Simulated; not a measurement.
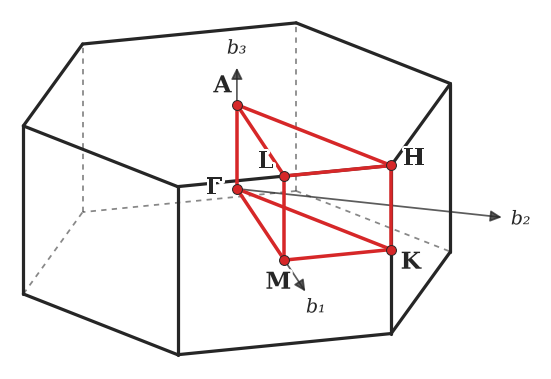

For ZrSeS, the geometry relaxed with DFT PBE, scalar-relativistic, plane waves, PAW: the first Brillouin zone and its special points. Symmetry computed with spglib at a tolerance of 0.002 Å; standard conventional cell.

Space group P3m1 (No. 156); a = 3.742 Å, b = 3.742 Å, c = 6.794 Å, α = 90.00°, β = 90.00°, γ = 120.00°.

Labels and path follow the convention of Hinuma et al. (2017), as computed by seekpath; the arrows show the directions of the reciprocal primitive vectors b₁, b₂, b₃, in which coordinates are given; lengths include the factor 2π.

### List the special points with their coordinates and distances from Γ.

```csv
point,k₁,k₂,k₃,length of k (1/Å)
Γ,0,0,0,0.000
A,0,0,1/2,0.462
K,1/3,1/3,0,1.119
H,1/3,1/3,1/2,1.211
M,1/2,0,0,0.970
L,1/2,0,1/2,1.074
```

### What is the zone's volume?

(2π)³ over the primitive cell's volume of 82.37 Å³: 3.01 Å⁻³.

Timing: the PBE cell relaxation behind this (3 atoms in its input) took 15 s on one thread of Arm Neoverse V2, with a peak memory of 0.42 GiB. The host was shared, and the program was a development build.
